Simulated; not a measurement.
# Single-point calculation, with input and output: Zn₁₂H₄CO₁₂ (part 1 of 2)

System: Zn₁₂H₄CO₁₂ (slab, 29 atoms in the cell).
Method: DFT PBE+D3(BJ), scalar-relativistic, plane waves, PAW, no spin polarisation.

The structure derives from an entry of the Crystallography Open Database. It belongs to a series of runs on one base structure; here: the whole at its places in the relaxed adsorbed structure. Figures and captions count atoms from 1; the log counts them from 0 in places.

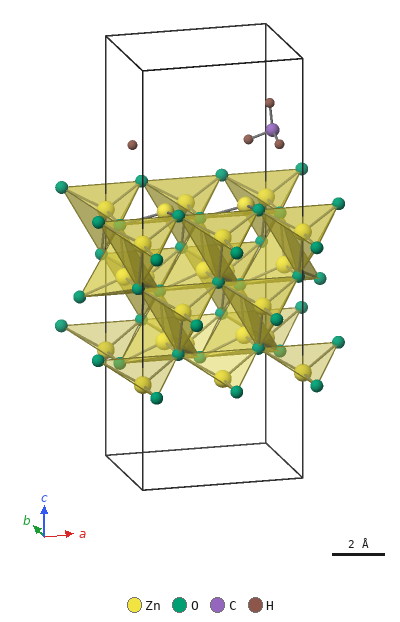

**Figure 1.** The structure as given in the input (polyhedral view of the cell of the calculation, with the vacuum cut short, seen slightly off an axis; polyhedra are completed across the faces of the cell). An atom can appear more than once, as a periodic image.

## The input
```yaml
crystal:
  lattice:
    - [6.5094894534, 0.0, 0.0]
    - [0.0, 5.2564237873, 0.0]
    - [0.0, 0.0, 26.3816471044]
  atoms:
    - { symbol: Zn, position: [0.5, 0.9983827816, 0.3032411118] }
    - { symbol: Zn, position: [0.0, 0.9983827816, 0.3032411118] }
    - { symbol: O, position: [0.5, 0.6195172184, 0.3032411118] }
    - { symbol: O, position: [0.0, 0.6195172184, 0.3032411118] }
    - { symbol: Zn, position: [0.75, 0.4983827816, 0.3388554109] }
    - { symbol: Zn, position: [0.25, 0.4983827816, 0.3388554109] }
    - { symbol: O, position: [0.75, 0.1195172184, 0.3388554109] }
    - { symbol: O, position: [0.25, 0.1195172184, 0.3388554109] }
    - { symbol: Zn, position: [0.75, 0.9983827816, 0.4100840092] }
    - { symbol: Zn, position: [0.25, 0.9983827816, 0.4100840092] }
    - { symbol: O, position: [0.75, 0.6195172184, 0.4100840092] }
    - { symbol: O, position: [0.25, 0.6195172184, 0.4100840092] }
    - { symbol: Zn, position: [-4.99543e-05, 0.494214545, 0.4429618781] }
    - { symbol: Zn, position: [0.5001032763, 0.4951322671, 0.4434710308] }
    - { symbol: O, position: [7.5405e-06, 0.1169207798, 0.4450571491] }
    - { symbol: O, position: [0.4999591255, 0.1173070548, 0.4453051251] }
    - { symbol: Zn, position: [-5.2352e-06, 0.9961827756, 0.5198059185] }
    - { symbol: Zn, position: [0.499942247, 0.9969110696, 0.5203562102] }
    - { symbol: O, position: [0.0004979757, 0.6184008819, 0.5157961241] }
    - { symbol: O, position: [0.5004004453, 0.6182672377, 0.5171372214] }
    - { symbol: Zn, position: [0.2493161841, 0.4597548253, 0.5399590312] }
    - { symbol: Zn, position: [0.7515576586, 0.461190229, 0.5404896731] }
    - { symbol: O, position: [0.2494185269, 0.1109520001, 0.552373775] }
    - { symbol: O, position: [0.7504530681, 0.1114153287, 0.5522075507] }
    - { symbol: C, position: [0.9636535763, -0.3385777021, 0.6417478197] }
    - { symbol: H, position: [0.9600734539, -0.5403600509, 0.6307572358] }
    - { symbol: H, position: [0.9484173783, -0.3266980223, 0.6830804324] }
    - { symbol: H, position: [1.1090803637, -0.2505577974, 0.630051859] }
    - { symbol: H, position: [0.8381250401, -0.2310670678, 0.623929756] }
basis:
  ecutwfc: 420
kpoints:
  mp_grid: { grid: [3, 3, 1] }
hamiltonian:
  xc: pbe
  dispersion: d3bj
scf:
  occupations: { method: gaussian, width: 0.05 }
output:
  forces: true
  eigenvalues: true
  write_density: true
  volumetric_format: npy
efield:
  axis: 3
  dipole_correction: true
  ramp_width: 0.04
```

Machine: 4 threads of AMD EPYC (Zen 5), 32 GiB of memory available, shared host.

Command:
```bash
dft run input.yaml --threads 4 --pin off --max-ram 10240MiB --backend cpu --events-out ev --progress --plain --runs-dir out
```

## What the program printed
```
Engine: dft, x86_64-unknown-linux-gnu
Pseudopotentials: kind: paw
Pseudopotential: Zn, paw, valence charge 12, recommended cutoff 420 eV (normal), Zn.paw
Pseudopotential: O, paw, valence charge 6, recommended cutoff 420 eV (normal), O.paw
Pseudopotential: C, paw, valence charge 4, recommended cutoff 420 eV (normal), C.paw
Pseudopotential: H, paw, valence charge 1, recommended cutoff 420 eV (normal), H.paw
Functional definition: PBE
  parameter kappa = 0.804
  parameter beta = 0.06672455060314922
  exchange = pbe_x(kappa = kappa, mu = beta*pi^2/3)
  correlation = pbe_c(beta = beta)
Crystal: 29 atoms, lattice volume = 902.691 Å³
Basis set: ecut = 420 eV, 17641 PW (Γ), exchange–correlation on 90×72×360 points (8 copies of the dense FFT grid, shifted against one another)
Bands: 141, of which v1, the nominal top of the filled ones, is band 112 counted from 1 (111 counted from 0)
Symmetry: 1 space group operations
Space group: P1 (ITA 1), of the structure as read, at distance tolerance 9.7e-5 Å
k-points: 5 of 9 (time reversal used)
Non-local potential: Zn, projectors of the file, l = 0: 2, l = 1: 2, l = 2: 3, l = 3: 1
Non-local potential: O, projectors of the file, l = 0: 2, l = 1: 2, l = 2: 1
Non-local potential: C, projectors of the file, l = 0: 2, l = 1: 2, l = 2: 1
Non-local potential: H, projectors of the file, l = 0: 2, l = 1: 1
PAW form: soft (Blöchl's): semilocal exchange-correlation on the pseudo side does not see the compensation charge
PAW one-centre angular grid: Zn, 590 points (default); XC on 64 Gauss nodes
PAW one-centre angular grid: O, 110 points (default); XC on 64 Gauss nodes
PAW one-centre angular grid: C, 110 points (default); XC on 64 Gauss nodes
PAW one-centre angular grid: H, 110 points (default); XC on 64 Gauss nodes
Initial density: superposition of atomic densities (neutral atoms: chi_scale 0, normalization atom), corrected by the library's trained network
Initial wavefunctions: pseudopotential atomic-orbital guess
Functional: x = pbe(κ = 0.804, μ = 0.2195149727645171), c = pbe(β = 0.06672455060314922)
SCF iter   1: F=—  HF=-46957.836923 eV  |F-HF|=—  |Δ(HF+E_count)|=         —  Δρ=1.60e-3  dr2=1.26e-1  ethr=1.77e-3  p=0.069 e·Å  D=1.37e-2 V/Å  ΔV_dip=-0.36 eV  dr2_dipole=2.78e-2  V_vac-E_F(+/−)=4.38/4.74 eV  ⟨swp⟩=7.0  Hψ=3142  notcnv=0  defer=85
efield: sawtooth ramp at fractional position 0.9732 (placed from the atoms, in the widest stretch of the axis that holds none; the zero of the levels goes with the place), width 0.0400; the density the first Hamiltonian is built on has a dipole p = 0.069 e·Å; the dipole correction subtracts the counter field D = 1.37e-2 V/Å, which shifts the + side's vacuum level by -0.36 eV against the − side's; the planar-averaged density in the ramp window peaks in size at 6.3e-6 e/Å³
preconditioner: auto → Resta (q_TF=auto, 2.163 Å⁻¹)  ε∞=3.5  [insulator: Δε(μ)=0.624 eV  Ē_g=11.592 eV  σ=0.050 eV  W_gap=1.00  n_scr=152 (ndim 8)  ℏωp=18.5 eV  f_vac=0.615  D(μ)=0.00/eV (n_scr^D=0)  ε∞_Penn≈3.5  vacuum switching on, ρ_ref=9.7e-3 e/Å³]
SCF iter   2: F=—  HF=-46957.816213 eV  |F-HF|=—  |Δ(HF+E_count)|=   2.07e-2  Δρ=8.77e-4  dr2=2.14e-2  ethr=5.60e-5  p=0.003 e·Å  D=6.56e-4 V/Å  ΔV_dip=-0.02 eV  dr2_dipole=2.83e-3  V_vac-E_F(+/−)=4.71/4.73 eV  ⟨swp⟩=2.0  Hψ=1016  notcnv=0  defer=122
SCF iter   3: F=—  HF=-46957.813254 eV  |F-HF|=—  |Δ(HF+E_count)|=   2.96e-3  Δρ=8.51e-4  dr2=7.14e-3  ethr=9.56e-6  p=-0.024 e·Å  D=-4.73e-3 V/Å  ΔV_dip=0.12 eV  dr2_dipole=3.56e-4  V_vac-E_F(+/−)=4.85/4.73 eV  ⟨swp⟩=2.0  Hψ=1125  notcnv=0  defer=122
SCF iter   4: F=—  HF=-46957.812140 eV  |F-HF|=—  |Δ(HF+E_count)|=   1.11e-3  Δρ=3.33e-4  dr2=1.34e-3  ethr=3.19e-6  p=-0.033 e·Å  D=-6.55e-3 V/Å  ΔV_dip=0.17 eV  dr2_dipole=5.74e-8  V_vac-E_F(+/−)=4.90/4.73 eV  ⟨swp⟩=2.0  Hψ=1150  notcnv=0  defer=122
SCF iter   5: F=—  HF=-46957.811976 eV  |F-HF|=—  |Δ(HF+E_count)|=   1.64e-4  Δρ=1.45e-4  dr2=2.09e-4  ethr=5.99e-7  p=-0.035 e·Å  D=-7.12e-3 V/Å  ΔV_dip=0.19 eV  dr2_dipole=2.73e-6  V_vac-E_F(+/−)=4.92/4.74 eV  ⟨swp⟩=2.0  Hψ=1103  notcnv=0  defer=122
SCF iter   6: F=—  HF=-46957.811957 eV  |F-HF|=—  |Δ(HF+E_count)|=   1.91e-5  Δρ=6.37e-5  dr2=3.15e-5  ethr=9.35e-8  p=-0.037 e·Å  D=-7.45e-3 V/Å  ΔV_dip=0.20 eV  dr2_dipole=7.30e-8  V_vac-E_F(+/−)=4.93/4.74 eV  ⟨swp⟩=2.0  Hψ=1143  notcnv=0  defer=122
SCF iter   7: F=—  HF=-46957.811966 eV  |F-HF|=—  |Δ(HF+E_count)|=   8.76e-6  Δρ=2.32e-5  dr2=3.81e-6  ethr=1.41e-8  p=-0.038 e·Å  D=-7.56e-3 V/Å  ΔV_dip=0.20 eV  dr2_dipole=2.41e-9  V_vac-E_F(+/−)=4.93/4.74 eV  ⟨swp⟩=2.0  Hψ=1240  notcnv=0  defer=122
SCF iter   8: F=—  HF=-46957.811971 eV  |F-HF|=—  |Δ(HF+E_count)|=   5.22e-6  Δρ=1.54e-5  dr2=2.01e-6  ethr=1.70e-9  p=-0.038 e·Å  D=-7.60e-3 V/Å  ΔV_dip=0.20 eV  dr2_dipole=1.36e-8  V_vac-E_F(+/−)=4.94/4.74 eV  ⟨swp⟩=2.0  Hψ=1143  notcnv=0  defer=122
SCF iter   9: F=-46957.811971 eV  HF=-46957.811971 eV  |F-HF|=1.13e-7  |Δ(HF+E_count)|=   2.88e-8  Δρ=2.79e-6  dr2=7.43e-8  ethr=4.46e-11  p=-0.038 e·Å  D=-7.60e-3 V/Å  ΔV_dip=0.20 eV  dr2_dipole=2.70e-10  V_vac-E_F(+/−)=4.94/4.74 eV  ⟨swp⟩=18.4  Hψ=5053  notcnv=0
SCF 1 converged in 9 iterations: F = -46957.811971 eV  dr2 = 7.43e-8
  greatest PAW one-centre occupation: 0.988 electrons in one spin orbital (limit 2), on the Zn atom at site 0 (counted from 0), in its partial waves of l = 2
```

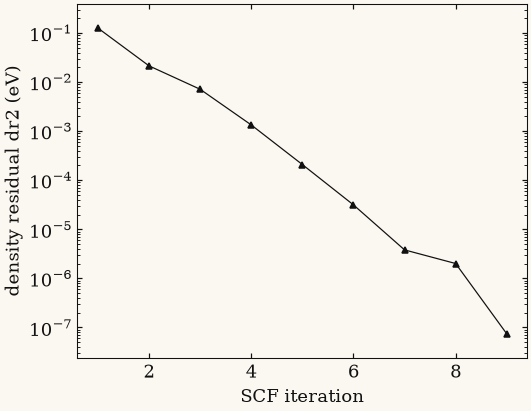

**Figure 2.** Convergence of the self-consistent field: density residual dr2 against the SCF iteration. The residual falls at every step.

```
SCF converged after 9 iterations
Free energy (F): -46957.811971 eV
Harris-Foulkes:  -46957.811971 eV  (|F-HF|=1.13e-7)
Internal energy: -46957.811971 eV  (E = F + TS)
E sigma→0 (E₀):  -46957.811971 eV
Fermi energy:    -0.694049 eV
Dipole field:    D = -0.007592 V/Å  (p = -0.037872 e·Å, saw-weighted, corrected)
Work function:   Φ+ = 4.9359 eV   Φ− = 4.7357 eV
Levels:          The Fermi level and band energies are counted from a zero that moves with the ramp; work functions are not
--- Per-component energies (eV) ---
  E_band       = -1499.054148
  E_kinetic    = 3805.444037
  E_local      = -287955.468355  (includes V_loc(G=0)·N_el)
  E_nonlocal   = 8038.247046
  E_hartree    = 140864.594899
  E_xc         = -2599.949931
  E_vxc        = -1839.160881  (∫ρ·V_xc dr)
  E_paw        = -23977.190043  (= ΣΔE_a)
  E_vpaw       = -5274.685242  (= ΣTr[D̂ρ^β])
  E_aug_tail   = 0.019475  (compensation charges beyond the density's cutoff)
  E_efield     = 0.000144  (sawtooth field / dipole correction)
  E_vefield    = -2.644056  (∫n·V_field dr)
  E_ewald      = 114870.814772
  E_disp       = -4.324016  (pairwise vdW)
  E_smearing   = -0.000000  (= −TS)
  E_closure    = -0.000000  (closes the sum)
  Σ components = -46957.811971   (vs F -46957.811971, Δ=0.00e0)
--- Forces (eV/Å), atoms counted from 1 ---
  atom   1  Zn    -0.00041550    -1.34510676     1.13102369
  atom   2  Zn     0.00043455    -1.34362224     1.13230208
  atom   3  O      0.00041500     0.71525970     0.13227804
  atom   4  O     -0.00025884     0.71359393     0.13627440
  atom   5  Zn    -0.00675387     0.66910531    -0.85062557
  atom   6  Zn     0.00695731     0.66910292    -0.84854480
  atom   7  O     -0.00116800     0.06491218    -0.96709171
  atom   8  O      0.00096904     0.06489022    -0.96865943
  atom   9  Zn    -0.02277932    -0.15805342     0.31873666
  atom  10  Zn     0.02131404    -0.16028132     0.31591500
  atom  11  O     -0.04776091     0.05782213     0.23467280
  atom  12  O      0.05389596     0.05441411     0.23798799
  atom  13  Zn     0.00030694    -0.00121236     0.00139638
  atom  14  Zn    -0.00036694    -0.00077424     0.00231990
  atom  15  O      0.00004844     0.00258907     0.00149479
  atom  16  O      0.00007902     0.00044177     0.00084449
  atom  17  Zn     0.00054461    -0.00111594     0.00239397
  atom  18  Zn    -0.00006649    -0.00117110    -0.00078725
  atom  19  O      0.00130812     0.00009906    -0.00109864
  atom  20  O     -0.00111197     0.00216625    -0.00447601
  atom  21  Zn    -0.00068386     0.00054458    -0.00209303
  atom  22  Zn    -0.00024189    -0.00168964    -0.00015891
  atom  23  O      0.00026707    -0.00066387    -0.00318891
  atom  24  O     -0.00026103    -0.00216863    -0.00306679
  atom  25  C     -0.00127010    -0.01560195     0.00786381
  atom  26  H      0.00021096     0.03697875     0.00878267
  atom  27  H      0.00031663     0.00205149    -0.03551560
  atom  28  H     -0.01121429    -0.01158229     0.00915446
  atom  29  H      0.00728910    -0.01098156     0.01180739
  max |Σ_I F_I| component: 5.81e-5 eV/Å
--- Band table (eV; the first three rows and the last of 5) ---
```

The PBE+D3(BJ) single point behind this (29 atoms in its input) needed 9.2 s of wall time on 4 threads of AMD EPYC 9R45 (Zen 5). The machine was shared with other jobs. The program was a development build.
